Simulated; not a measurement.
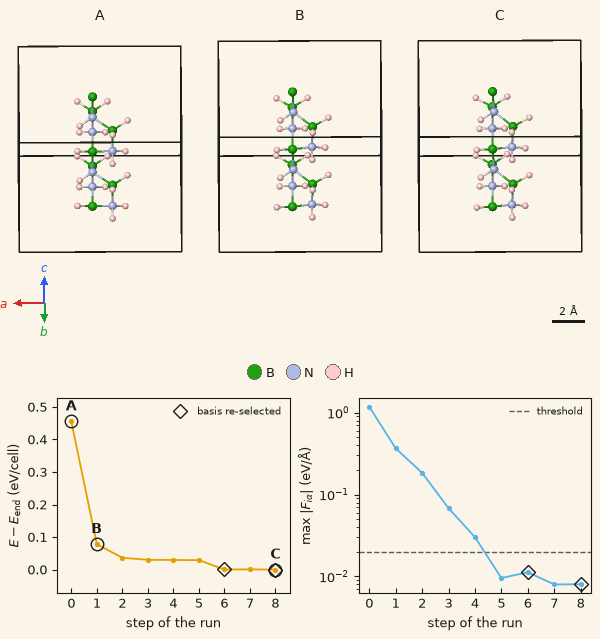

Frames of a relaxation of a wire of composition B₃H₁₀N₃, marked on the history of the run. A ball-and-stick model of the 2 repeat of the cell, with the vacuum cut short, seen from a free direction.

Case: wire along [0 0 1], 6 atoms a period, capped with H.

Method: DFT PBE, scalar-relativistic, plane waves, PAW.

The input:
```yaml
crystal:
  lattice:
    - [12.2, 0.0, 0.0]
    - [0.0, 13.2, 0.0]
    - [0.0, 0.0, 4.2245145362]
  atoms:
    - { symbol: B, position: [0.5523479528, 0.5067221236, 0.9998058547] }
    - { symbol: B, position: [0.5523479528, 0.3949882216, 0.4998058547] }
    - { symbol: B, position: [0.4476520472, 0.5625890746, 0.4998058547] }
    - { symbol: "N", position: [0.5523479528, 0.5067221236, 0.6251941453] }
    - { symbol: "N", position: [0.5523479528, 0.3949882216, 0.1251941453] }
    - { symbol: "N", position: [0.4476520472, 0.5625890746, 0.1251941453] }
    - { symbol: H, position: [0.6318490408, 0.5491448274, 0.0950197551] }
    - { symbol: H, position: [0.4728468648, 0.3525655179, 0.5950197551] }
    - { symbol: H, position: [0.6318490408, 0.3525655179, 0.5950197551] }
    - { symbol: H, position: [0.3681509592, 0.5201663708, 0.5950197551] }
    - { symbol: H, position: [0.4476520472, 0.6474344821, 0.5950197551] }
    - { symbol: H, position: [0.6204917425, 0.5430844411, 0.5435822307] }
    - { symbol: H, position: [0.4842041631, 0.3586259041, 0.0435822307] }
    - { symbol: H, position: [0.6204917425, 0.3586259041, 0.0435822307] }
    - { symbol: H, position: [0.3795082575, 0.5262267571, 0.0435822307] }
    - { symbol: H, position: [0.4476520472, 0.6353137096, 0.0435822307] }
basis:
  ecutwfc: 420
kpoints:
  mp_grid: { grid: [1, 1, 8] }
hamiltonian:
  xc: pbe
scf:
  occupations: { method: gaussian, width: 0.05 }
output:
  forces: true
  stress: true
  eigenvalues: true
  populations: true
  write_density: true
  write_potential: true
  elf: true
  volumetric_format: npy
relax:
  adjacent_minimum: "off"
  f_tol: 0.02
  max_steps: 45
  cell: { fix: [a, b, alpha, beta, gamma], stress_tol: 0.03 }
```

Command:
```bash
dft run input.yaml --threads 4 --pin off --max-ram 11264MiB --backend cpu --events-out ev --progress --plain --runs-dir out
```

Question: Describe the path.

Answer: The largest moves relative to the centre of the atoms, 0.16 Å, are those of H8 and H10. By element the largest moves are H 0.16 Å, N 0.12 Å, B 0.04 Å. Along the periodic axis the drawn cell goes c 8.449 → 8.889 Å (+5.2 %). Near-neighbour distances that change, for instance: B2–N5 1.583 → 1.611 Å, B1–H7 1.190 → 1.218 Å, B1–N4 1.583 → 1.592 Å, B1–N5 1.567 → 1.576 Å. Bond angles that change, for instance: B1–N5–B2 109.8° → 116.9°, B1–N4–H12 109.8° → 103.5°, H13–N5–H14 109.2° → 103.3°. After 6 accepted moves (8 points after the start) the energy has fallen by 0.455 eV per cell of the calculation. Largest force component: 1.2 eV/Å at the start, 0.008 eV/Å at the end. The SCF was repeated twice at an unchanged geometry on a basis and grid sized afresh for the cell, which shifted the energy by 28.8 meV per cell of the calculation at most. Energy changes below include the shifts from bases selected anew. From step 0 to 1: H atoms move most (0.13 Å), energy −0.377 eV per cell of the calculation. From step 1 to 8: H atoms move most (0.09 Å), energy −78.3 meV per cell of the calculation.

| step | E − E(0), meV/atom | largest force component, eV/Å | note |
| --- | --- | --- | --- |
| 0 | 0.00 | 1.1844 |  |
| 1 | -23.57 | 0.3667 |  |
| 2 | -26.19 | 0.1843 |  |
| 3 | -26.57 | 0.0682 |  |
| 4 | -26.62 | 0.0302 |  |
| 5 | -26.64 | 0.0096 |  |
| 6 | -28.44 | 0.0113 | same geometry, new basis |
| 7 | -28.42 | 0.0080 |  |
| 8 | -28.47 | 0.0080 | same geometry, new basis |

Time and hardware: a run of the PBE cell relaxation behind this (16 atoms in its input) took 57 s of wall time on 4 threads of Intel Xeon at 2.7 GHz, with a peak memory of 0.95 GiB. The host was shared, so the time is rough. The program was a development build.
